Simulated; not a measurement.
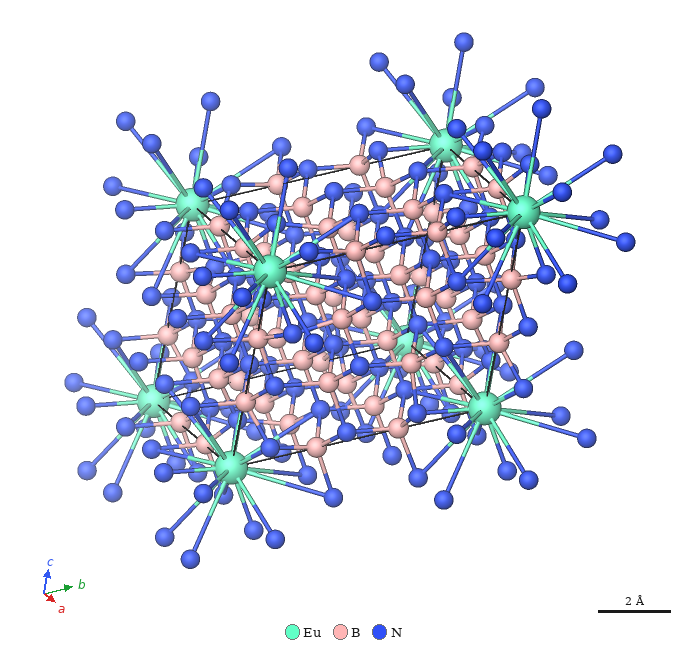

Crystal structure, ball-and-stick style, seen slightly off an axis. One simulation cell is framed, with atoms on its boundary repeated. Some atoms of the next cells are drawn as well.

A stick is drawn for B–N up to 1.80 Å, Eu–N up to 3.50 Å (cut-off distances).

The composition is EuB$_{26}$N$_{27}$.

**How many neighbours does B have, and of what kind?**

Each B has four N in a distorted tetrahedral arrangement at about 1.5 to 1.6 Å.

**What kind of network do the bonds form?**

The bonds build a three-dimensional framework.

Origin of the cell: a structure listed in the Materials Project, repeated into a supercell with a point defect put in. The atoms were relaxed in a fixed cell with the program, DFT, PBE, plane-wave PAW, scalar-relativistic.

At this level of theory the cell isn't at rest (compressed, at 22 GPa), so its distances can differ from those at equilibrium, the more so the softer the solid.

Cost: the run behind this (54 atoms in its input) took 8.1 min of wall time on one thread of Arm Neoverse V2. Command: `dft run input.yaml --threads 1 --pin off --max-ram 3072MiB --backend cpu --events-out ev --progress --plain --runs-dir out`. The host was shared, and the program was a development build.
